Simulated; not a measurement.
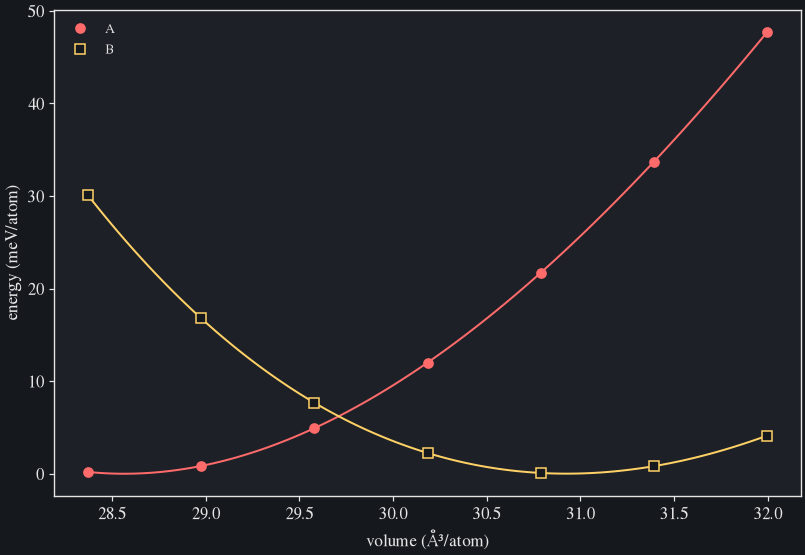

The figure compares two calculations of the energy against volume, each curve from its own zero. The first is for HgBr, space group I4/mmm (No. 139).

The cell holds 4 atoms.

How it was computed, with an electronic-structure code: all-electron LAPW DFT, no spin polarisation; energies at scaled volumes of the given cell, shape and fractions fixed, counted from the fit's minimum, third-order Birch-Murnaghan fit. Level: r2SCAN.

```csv
setting,value
k mesh,8×8×8
occupations,Fermi–Dirac
smearing width,0.05 eV
potentials,"all electron LAPW, scalar relativistic"
program settings,basis error eV/atom 0.002
```

In the second, the level changes from r2SCAN to LDA.

### Which of A and B is the second calculation, and what did the change do?

A. The equilibrium volume falls from 30.93 to 28.57 Å³/atom (−7.6 %) and the bulk modulus rises from 38.2 to 47.1 GPa (+23 %).

For both, limits of the calculation: spin-orbit coupling left out, heavy elements; shape and atomic fractions are frozen while scaling, which makes layered, chain and framework solids too stiff.

V0 and the bulk modulus come from third-order Birch–Murnaghan fits.

Wall times with 4 atoms in the input: LDA equation of state, 5.9 min; r2SCAN equation of state, 7.9 min. They ran on 2 threads of Intel Xeon Platinum 8375C (Ice Lake). This isn't a like-for-like benchmark. The hosts were shared, and the program was a development build.
